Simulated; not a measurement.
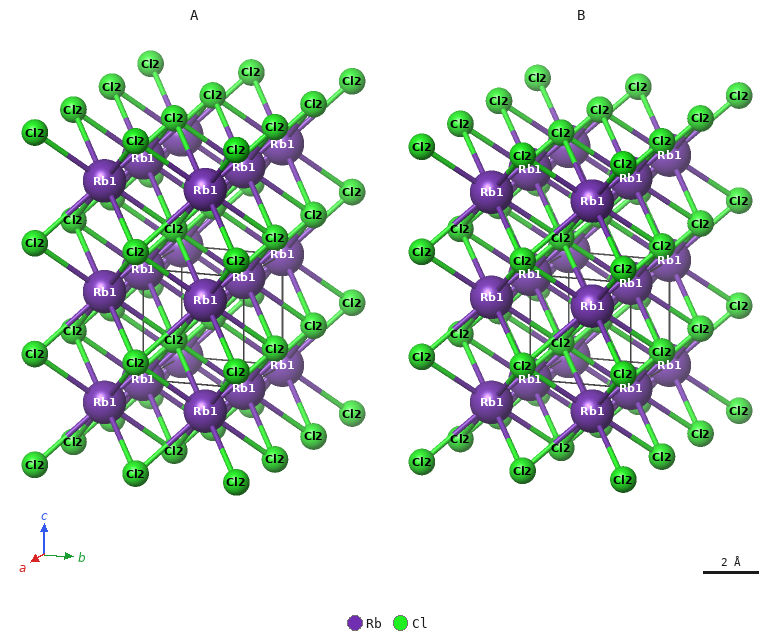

Two geometries of crystalline RbCl (built on the measured structure type) at its r2SCAN-relaxed geometry: one is the relaxed structure, the other was perturbed away from it. A ball-and-stick model of the cell of the calculation, repeated 2 × 1 × 2 with one cell outlined, seen slightly off an axis.

The calculation used an electronic-structure code, DFT, r2SCAN, plane waves, PAW. (plane-wave cutoff 500 eV; k-point mesh 6 × 6 × 6; occupations fixed; no spin polarisation)

Question: Which is the distorted one, and what does the distortion cost?

Answer: Structure A is the perturbed one. The cell is strained by +5.4 % along c and none across it (volume +5.4 %). The atoms were relaxed with r2SCAN under that strain, and this is a single point on that geometry. Among the bonded contacts that change: Cl–Rb 3.406 → 3.468 Å. The space group (tolerance 0.01 Å) goes from Pm-3m (No. 221) to P4/mmm (No. 123). The energy rises by 11.6 meV per atom. The pressure goes from 0.0 to −1.0 GPa. The principal stresses (compression positive) are −2.2 GPa along c and −0.3 GPa across it. All forces vanish by symmetry.

Timing: of two timed runs behind this (r2SCAN single point; inputs of 2 atoms), the shorter needed 1.4 s of wall time and the longer 2.2 s, on 4 threads of Arm Neoverse V1. The hosts were shared with other jobs. The program was a development build.
